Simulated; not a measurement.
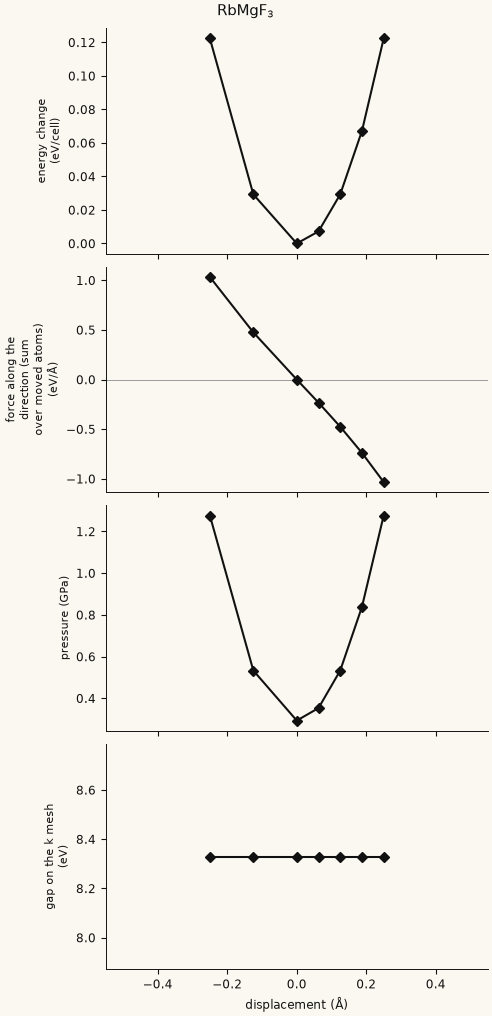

The figure shows the energy change, force along the direction (sum over moved atoms), pressure and gap on the k mesh against displacement for RbMgF₃, space group Pm-3m (No. 221).

Structure:
```
CELL_PARAMETERS angstrom
4.05693 0.00000 0.00000
0.00000 4.05693 0.00000
0.00000 0.00000 4.05693
ATOMIC_POSITIONS crystal
Rb 0.00000 0.00000 0.00000
Mg 0.50000 0.50000 0.50000
F 0.00000 0.50000 0.50000
F 0.50000 0.00000 0.50000
F 0.50000 0.50000 0.00000
```

How it was computed, with an electronic-structure code: all atoms of one element of a crystal moved along a line, all else fixed, by plane-wave density functional theory with PAW datasets, free energies less that of the undisturbed cell, pressure positive in compression; scalar-relativistic. Level: r2SCAN, no spin polarisation.

wave cutoff 500 eV; k mesh 2×2×2; occupations Gaussian; smearing width 0.05 eV; k shift (0, 0, 0) (mesh steps); start as given; moved element Rb; direction (−0.5774, −0.5774, −0.5774) (Cartesian unit vector).

The points at displacement −0.375, −0.125, 0.25 and 0.5 follow from computed ones by symmetry.

The points at displacement −0.5000 Å, −0.3750 Å, 0.3125 Å, 0.3750 Å, 0.4375 Å and 0.5000 Å are left out of the plot. What values does the calculation give there?

```csv
displacement (Å),energy change (eV/cell),force along the direction (sum over moved atoms) (eV/Å),pressure (GPa),gap on the k mesh (eV)
-0.5000,0.5705,2.71,4.592,8.330
-0.3750,0.2943,1.75,2.593,8.330
0.3125,0.1970,-1.37,1.857,8.330
0.3750,0.2943,-1.75,2.593,8.330
0.4375,0.4174,-2.20,3.499,8.331
0.5000,0.5705,-2.71,4.592,8.330
```

Keep in mind: coarse k mesh; reference crystal is not relaxed.

Run times: 9 of the runs behind this (r2SCAN single point; inputs of 5 atoms) took 2.6 to 3.9 s of wall time each (median 3 s), on one thread (processor not recorded). Launch command: `dft run input.yaml --threads 1 --pin off --max-ram 1536MiB --backend cpu --events-out ev --progress --plain --runs-dir out`. The program was a development build.
